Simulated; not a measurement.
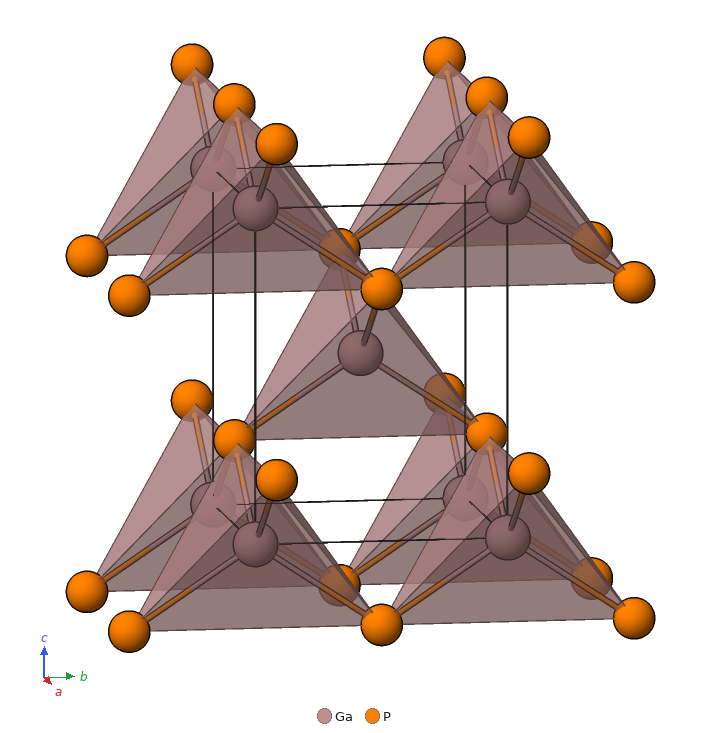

The image is a polyhedral drawing of a crystal, viewed from a general direction. One conventional unit cell is framed, with atoms on its boundary repeated. Some neighbours outside the box are added.

GaP, space group I-4m2 (No. 119), a = 3.85 Å, b = 3.85 Å, c = 5.12 Å, α = 90.00°, β = 90.00°, γ = 90.00°.

Level of theory and settings: unnamed code, DFT r2SCAN, scalar-relativistic, plane waves, PAW, plane-wave cutoff 500 eV, k-points about 0.26 Å⁻¹ apart, Gaussian smearing of 0.05 eV, no spin polarisation.

### Predict the gap.

A semiconductor at this level, with a gap of 1.16 eV on the k-mesh (the true edges may lie between mesh points, so the gap can be somewhat smaller).

### What pressure does the calculation give for this cell?

The computed pressure is 6.2 GPa (compressed: it would expand). The stress isn't hydrostatic: its largest component is 9.1 GPa in size.

Its origin is a structure as deposited in the Crystallography Open Database. The cell was then strained or its atoms displaced on purpose. It went into a calculation with the program.

At this level of theory the cell isn't at rest (compressed, at 6 GPa), so its distances can differ from those at equilibrium, the more so the softer the solid.

Run time: the r2SCAN single point behind this (2 atoms in its input) needed 9.6 s of wall time on one thread of AMD EPYC (Zen 3), with a peak memory of 0.47 GiB. Launch command: `dft run input.yaml --threads 1 --pin off --max-ram 2560MiB --backend cpu --events-out ev --progress --plain --runs-dir out`. The host was shared with other jobs. The program was a development build.
